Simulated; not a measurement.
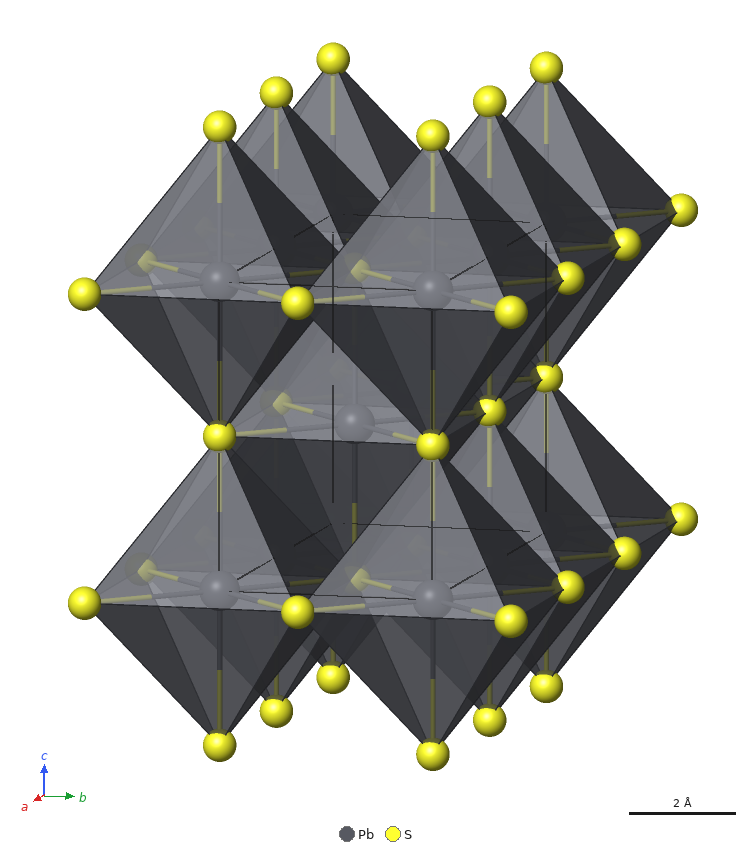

We look at a polyhedral model of the crystal slightly off an axis. The parallelepiped is the unit cell. Some atoms of the next cells are drawn as well.

PbS, a = 8.397 Å, b = 4.199 Å, c = 5.955 Å, α = 90.00°, β = 90.00°, γ = 90.00°. Strictly the space group is I4/mmm (No. 139, within 0.01 Å). It is a distorted form of a face-centred cubic structure, space group Fm-3m (No. 225) within 0.25 Å: rock salt (NaCl type). Starting structure: a structure listed in the Materials Project. Earlier steps of the study may have refined or changed the cell and positions. The program was used for an electronic-structure calculation on it.

This one geometry was computed with an electronic-structure code (DFT, plane waves, PAW) at five levels of theory: PBE with spin-orbit coupling, PBE, HSE06, PBE0 and r2SCAN.

> How does the band gap change with the level of theory?

PBE with spin-orbit coupling: a gap of 0.07 eV, direct; PBE: a gap of 0.38 eV, direct; r2SCAN: a gap of 0.63 eV, direct; HSE06: a gap of 0.82 eV, direct; PBE0: a gap of 1.43 eV, direct.

> Collect the results in a table.

| level | cutoff (eV) | k-mesh of the run's cell | gap (eV) | pressure (GPa) |
| --- | --- | --- | --- | --- |
| PBE with spin-orbit coupling | 420 | 4×6×4 | 0.07 | 1.4 |
| PBE | 420 | 4×6×4 | 0.38 | 1.9 |
| HSE06 | 420 | 2×4×4 | 0.82 | 0.9 |
| PBE0 | 420 | 2×4×4 | 1.43 | 0.9 |
| r2SCAN | 500 | 4×6×4 | 0.63 | 1.0 |

Gaps are taken on the k-mesh, the band path or extra points of each run.

Run times: 5 timed runs behind this (inputs of 8 atoms) needed 6.6 s to 1.8 min of wall time each (median 36 s), on 4 threads of Intel Xeon 6975P-C (Granite Rapids). Among them: PBE band structure, 6.6 s; r2SCAN single point, 8.8 s; PBE0 single point, 1.7 min; HSE06 single point, 1.8 min. Each time covers all that its run computed. The hosts were shared, so the times are rough. The program was a development build.
